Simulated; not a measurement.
System: AlAs, space group P6_3mc (No. 186).

Structure:
```cif
data_structure
_symmetry_space_group_name_H-M 'P 1'
_symmetry_Int_Tables_number 1
_cell_length_a 4.0053
_cell_length_b 4.0053
_cell_length_c 6.5759
_cell_angle_alpha 90.000
_cell_angle_beta 90.000
_cell_angle_gamma 120.000
_cell_volume 91.36
loop_
_atom_site_label
_atom_site_type_symbol
_atom_site_fract_x
_atom_site_fract_y
_atom_site_fract_z
_atom_site_occupancy
Al1 Al 0.33333 0.66667 0.00066 1
Al2 Al 0.66667 0.33333 0.50066 1
As1 As 0.33333 0.66667 0.37534 1
As2 As 0.66667 0.33333 0.87534 1
```

Method: perturbation theory at the zone centre of a relaxed insulator, optical modes (intensities summed over a level), dielectric tensors and Born charges, a negative frequency is imaginary, spin-unpolarised plane waves. Level: PBEsol.

periodic directions 3; potentials PAW; wave cutoff 420 eV; k mesh 6×6×4.

Describe the result: the infrared spectrum of the zone-centre phonons.

The strongest infrared line is at 352.1 cm⁻¹, followed by 348.4 (59 % of it).

| frequency (cm⁻¹) | degeneracy | infrared ((debye/Å)²/amu) |
| --- | --- | --- |
| 66.7 | 2 | 0 |
| 207.3 | 1 | 0 |
| 340.9 | 2 | 0 |
| 348.4 | 1 | 12 |
| 352.1 | 2 | 20.3 |
| 357.1 | 1 | 0 |

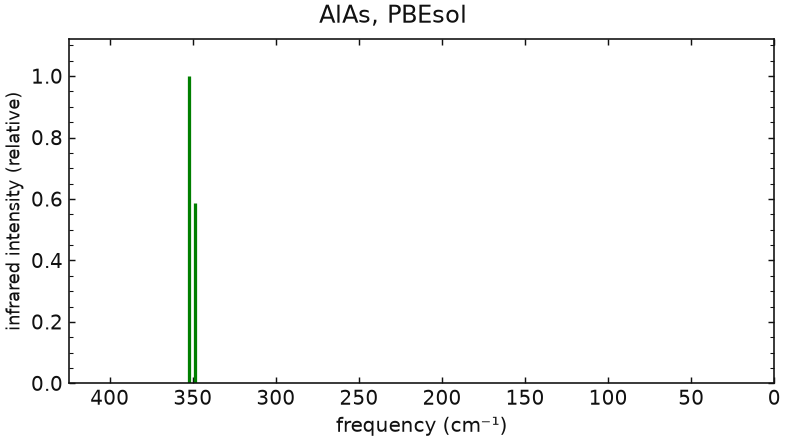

The spectrum is scaled to its strongest line. These are zero-field (TO) frequencies; inactive modes don't show.

Note: response not fully shown to be converged on the k mesh.

Cost: the PBEsol phonon run behind this took 2.6 min of wall time on 2 threads of Arm Neoverse N1, with a peak memory of 0.84 GiB. The command was `dft run input.yaml --threads 2 --pin off --max-ram 2211MiB --backend cpu --events-out ev --progress --plain --runs-dir out`. The host was shared with other jobs. The program was a development build.
